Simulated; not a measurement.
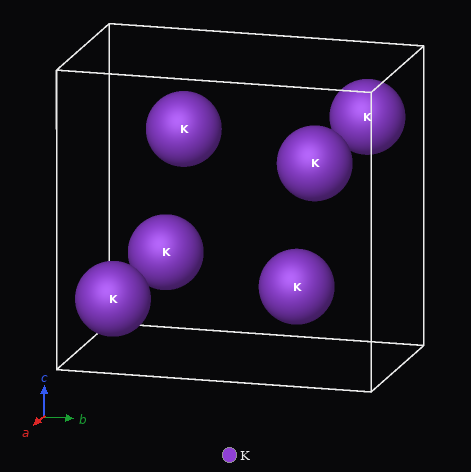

We look at a spheres-only model of the crystal slightly off an axis. Lines trace the edges of the conventional unit cell.

Edges and angles: a = 4.876 Å, b = 8.257 Å, c = 7.812 Å, α = 90.00°, β = 90.00°, γ = 90.00°.

> What is the number of atoms per cell?

4 (potassium), counting shared atoms by their share.

> What lattice type does the structure have?

Base-centred orthorhombic.

> What space-group symmetry does the structure have?

Cmcm (No. 63), with K on 4c.

The starting point was a structure listed in the Materials Project. The cell was then strained or its atoms displaced on purpose. An electronic-structure calculation with the program was run on it.

Run time: the LDA single point behind this (2 atoms in its input) needed 6.8 s of wall time on one thread (processor not recorded). The program was a development build.
